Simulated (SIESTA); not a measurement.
# Energy of I along an even scaling of the cell

System: I (Im-3m, 1 atom in the cell).
Method: Kohn-Sham DFT of a periodic cell, PBE, PseudoDojo 0.4 standard, converted to PSML, no spin polarisation (SIESTA 5.4.2).

The 7 runs differ only in the geometry, by an even scaling of the cell at fixed fractional positions. The structure derives from a Materials Project entry.

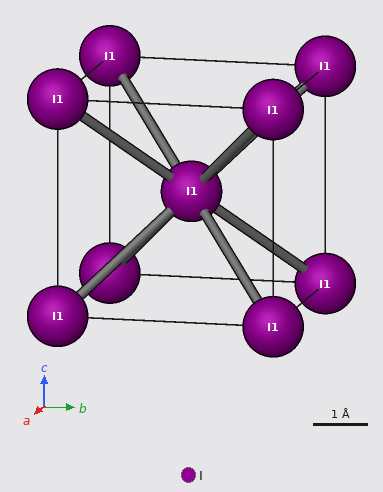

Figure 1. The structure of run 4 (ball-and-stick view of the cell 2 times as large as that of the calculation, set on its symmetry axes, seen slightly off an axis; atoms are numbered from 1 in the order of the input).

**Input file of run 4**
```
SystemName                      I
SystemLabel                     I
NumberOfSpecies                 1
NumberOfAtoms                   1
%block ChemicalSpeciesLabel
  1  53 I
%endblock ChemicalSpeciesLabel

UseStructFile                   true

%block kgrid.MonkhorstPack
    9   0   0  0.0
    0   9   0  0.0
    0   0   9  0.0
%endblock kgrid.MonkhorstPack
XC.Functional                   GGA
XC.Authors                      PBE
PAO.BasisSize                   DZP
PAO.EnergyShift                 0.003 Ry
Mesh.Cutoff                     500 Ry
OccupationFunction              FD
ElectronicTemperature           0.05 eV
MaxSCFIterations                120
SCF.MustConverge                false
SCF.Mixer.Method                Pulay
SCF.Mixer.Weight                0.25
SCF.Mixer.History               8
SCF.DM.Tolerance                5.0e-05
SCF.H.Tolerance                 1.0e-03 eV
WriteForces                     true
Charge.Mulliken                 end
```

**File I.STRUCT_IN of run 4**
```
  -2.0893754423     2.0893754423     2.0893754423
   2.0893754423    -2.0893754423     2.0893754423
   2.0893754423     2.0893754423    -2.0893754423
1
1  53    0.0000000000     0.0000000000     0.0000000000
```

Command:
```bash
siesta I.fdf > I.out 2>&1
```

Run 6 differs from it as follows:
```diff
-  -2.0893754423     2.0893754423     2.0893754423
-   2.0893754423    -2.0893754423     2.0893754423
-   2.0893754423     2.0893754423    -2.0893754423
+  -2.1168703775     2.1168703775     2.1168703775
+   2.1168703775    -2.1168703775     2.1168703775
+   2.1168703775     2.1168703775    -2.1168703775
```

**Results, with one run withheld**

```tsv
run	volume per atom (Å³)	free energy per atom, from the lowest run given (meV)	pressure (GPa)
1	34.296	9.58	1.71
2	35.025	3.47	0.99
3	35.755	0.42	0.37
4	36.485	0.00	−0.17
5	37.214	1.92	−0.66
6	37.944	?	?
7	38.674	11.71	−1.44
```

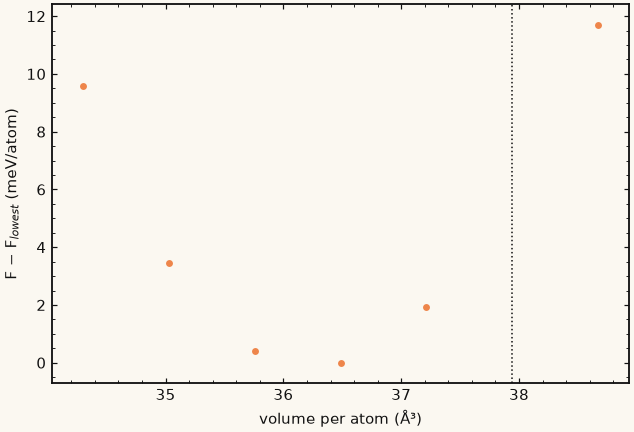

Figure 2. Free energy per atom of the runs given; the dotted line marks run 6.

Estimate the energy of run 6 from the others.

A cubic polynomial in V^(−2/3) (the Birch–Murnaghan form), fitted to the 6 runs given, misses them by at most 0.01 meV per atom. With x = V^(−2/3) − 0.09139 Å⁻², it reads F = −0.13642 + 115.07 x + 8.136e+05 x² + 6.1951e+06 x³ (meV per atom). At run 6 it gives 5.91 meV per atom, and the run itself gives 5.92. The slope of the fit gives a pressure −dF/dV of −1.08 GPa there, and the run prints −1.08 GPa. The fit has its minimum at 36.237 Å³ per atom, where V d²F/dV² gives 26.6 GPa: the bulk modulus at this level, since symmetry fixes the shape and the positions.

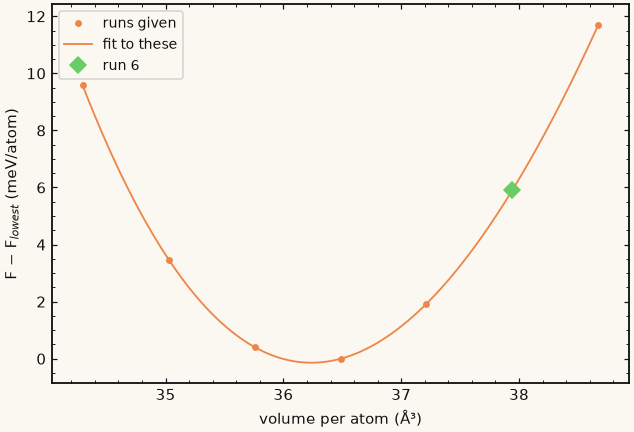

Figure 3. The fit and the withheld run.

**Some lines of the output (run 6)**
```
[...]
outcell: Cell volume (Ang**3)        :     37.9440
stepf: Fermi-Dirac step function
siesta: Etot    =      -351.435923
siesta: FreeEng =      -351.456200
        iscf     Eharris(eV)        E_KS(eV)     FreeEng(eV)     dDmax    Ef(eV) dHmax(eV)
siesta: E_KS(eV) =             -351.4413
siesta: E_KS - E_eggbox =      -351.4413
siesta: Etot    =      -351.441303
siesta: FreeEng =      -351.461703
siesta:         Fermi =      -5.283955
siesta: Cell volume =         37.943972 Ang**3
    Orbital volume contribution        =           0.718401 eV
```

Notes: Points of doubt noted for this run: mulliken charges mean little with such far-reaching orbitals. The cell holds an odd number of electrons but the run has no spin polarisation. With a small basis of atomic orbitals these values can differ much from converged plane-wave results.

Run times: 7 timed runs behind this (PBE single point) took 7.6 to 11 s of wall time each (median 8.1 s), on one thread of Arm Neoverse N1. The hosts were shared with other jobs, which can slow a run.
